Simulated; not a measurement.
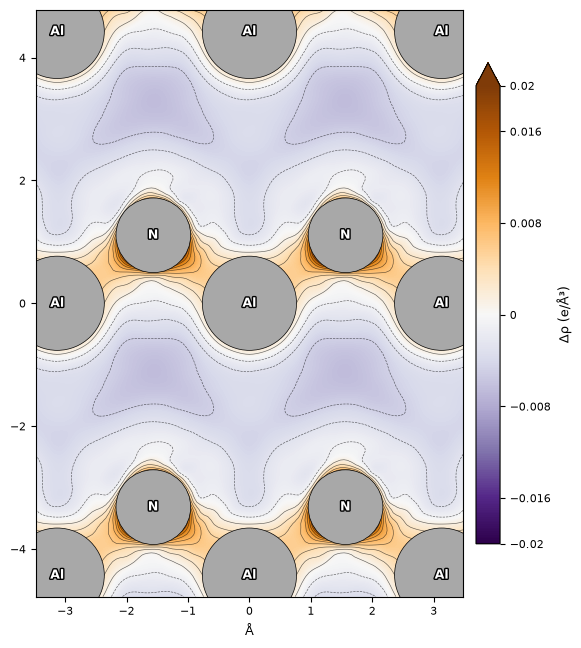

AlN. Difference of the valence pseudo-densities of two functionals at the same geometry, on the (011̄) plane of the calculation cell: one of BLYP and BPBE less the other.

Both computed with an electronic-structure code (plane waves, PAW), on the same k-point mesh. Grey discs cover the atomic cores.

**Which was subtracted from which, and what does the map show?**

It is BLYP less BPBE. Against BPBE, BLYP gives less density in the space between the atoms (−0.004 e/Å³ on average) and a change of +0.006 e/Å³ at the midpoint of Al–N.

Run times: of two timed runs behind this (inputs of 2 atoms), the shorter needed 0.69 s of wall time and the longer 0.7 s, on 2 threads of Arm Neoverse V2. The hosts were shared, and the program was a development build.
